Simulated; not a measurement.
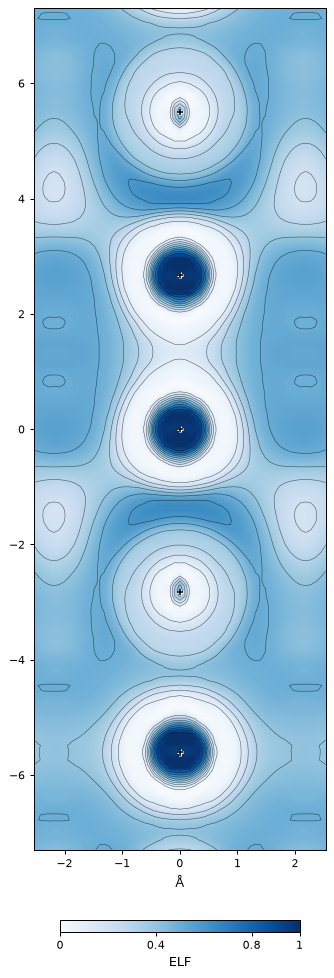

The electron localisation function on a plane through atoms (crosses mark nuclei in the plane).

All numbers below come from an electronic-structure code, DFT PBE, scalar-relativistic, plane waves, PAW.

Candidates:
A. FePt, a = 2.72 Å, b = 2.72 Å, c = 3.72 Å, α = 90.00°, β = 90.00°, γ = 90.00°. Space group P4/mmm; computed pressure about 3 GPa in this cell; spin-polarised.
B. Hg$_{4}$Pt, a = 6.30 Å, b = 6.30 Å, c = 6.30 Å, α = 90.00°, β = 90.00°, γ = 90.00°. Space group Im-3m; changed on purpose from its base cell (volume × 0.97); computed pressure about 2 GPa in this cell.
C. Li$_{3}$Ga$_{2}$, a = 4.37 Å, b = 4.37 Å, c = 13.90 Å, α = 90.00°, β = 90.00°, γ = 120.00°. Space group R-3m; computed without spin polarisation.

**Which candidate gave the map?**

Candidate C: Li$_{3}$Ga$_{2}$ on the (100) plane of the conventional cell, which holds Li and Ga. Li–Li (2.68 Å): the ELF is about 0.10 at the midpoint: no shared electron pair shows on this line. Li–Ga (2.78 Å): the ELF is about 0.40 at the midpoint.

Wall times: PBE single point (2 runs, 2 to 5 atoms), 11 to 31 s each; PBE relaxation (5 atoms), 64 s. They ran on one thread of Arm Neoverse V2. Each time covers all that its run computed. The hosts were shared with other jobs. The program was a development build.
